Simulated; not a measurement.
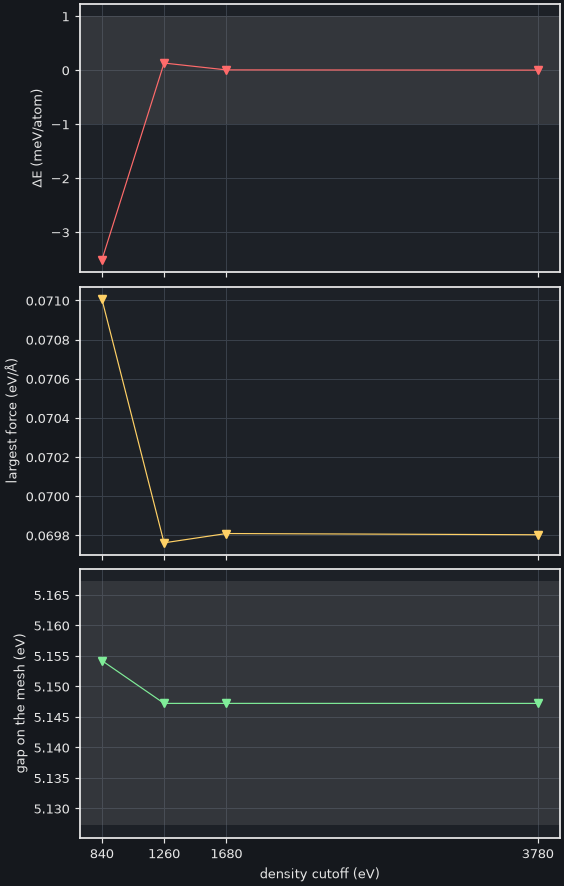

Convergence test: the density cutoff is varied and all else is held.
YOF (P4/nmm, 6 atoms in the cell); DFT PBE, scalar-relativistic, plane waves, PAW; cutoff 420 eV, 6×6×4 k-mesh, Gaussian smearing of 0.02 eV.
ΔE is the free energy less its value at the largest setting, 3780 eV.
Dashed lines or grey bands mark the tolerance: 1 meV/atom and 0.02 eV.

### What is enough for the free energy to 1 meV/atom?

The free energy is within 1 meV/atom of the largest setting's value from 1260 eV on. It is off by −3.5 meV/atom at 840 eV.

### And the largest force, to 0.005 eV/Å?

The largest force is within 0.005 eV/Å of the largest setting's value at every setting shown, 840 eV included. The largest deviation is 0.001 eV/Å.

### How does the gap on the mesh behave (tolerance 0.02 eV)?

The gap on the mesh is within 0.02 eV of the largest setting's value at every setting shown, 840 eV included. The largest deviation is 0.007 eV.

Timing: 4 timed runs behind this (PBE single point; inputs of 6 atoms) took 4.6 to 6.2 s of wall time each, on one thread of Intel Xeon Platinum 8259CL (Skylake/Cascade Lake) or Intel Xeon at 2.7 GHz. The hosts were shared, and the program was a development build.
